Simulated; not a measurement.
System: Ga₂Cu, space group P4/mmm (No. 123).

The given structure:
```
CELL_PARAMETERS angstrom
2.80352 0.00000 0.00000
0.00000 2.80352 0.00000
0.00000 0.00000 5.74666
ATOMIC_POSITIONS crystal
Ga 0.50000 0.50000 0.28349
Ga 0.50000 0.50000 0.71651
Cu 0.00000 0.00000 0.00000
```

How it was computed, with an electronic-structure code: mode Grüneisen parameters, minus d ln(frequency) over d ln(volume), from cells at 0.98 and 1.02 times the rest volume with shape and atoms relaxed, modes matched by rank; plane waves with PAW datasets, Γ-centred k mesh. Level: PBEsol, no spin polarisation.

wave cutoff 420 eV; k mesh 16×16×8; occupations Fermi–Dirac; smearing width 0.15 eV; phonon method linear response; q mesh 1×1×1.

Describe the result: the mode Grüneisen parameters against frequency.

They run from 1.25 to 1.99; none is negative, so every mode shown stiffens under compression.

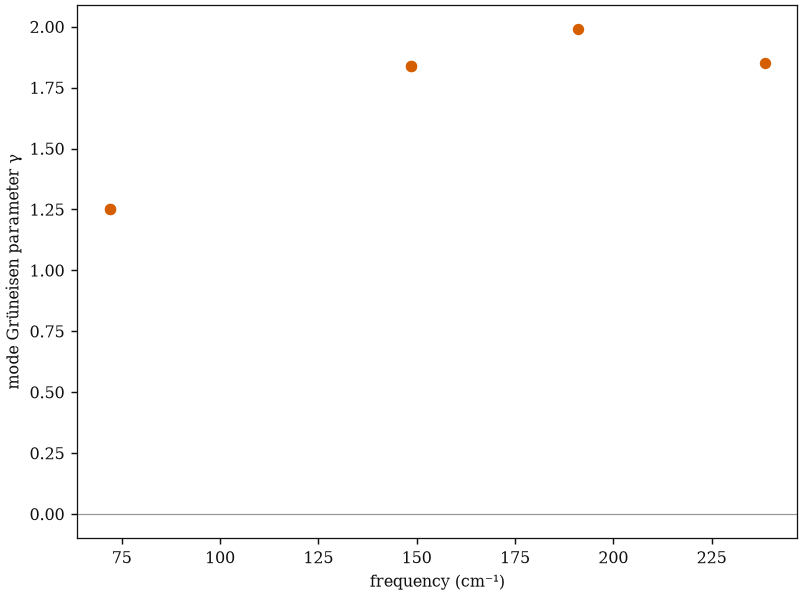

Note: metal sensitive to the k mesh.

Cost: 6 timed runs behind this took 51 s to 3.9 min of wall time each (median 2.1 min), on one thread of Arm Neoverse V2. The hosts were shared with other jobs. The program was a development build.
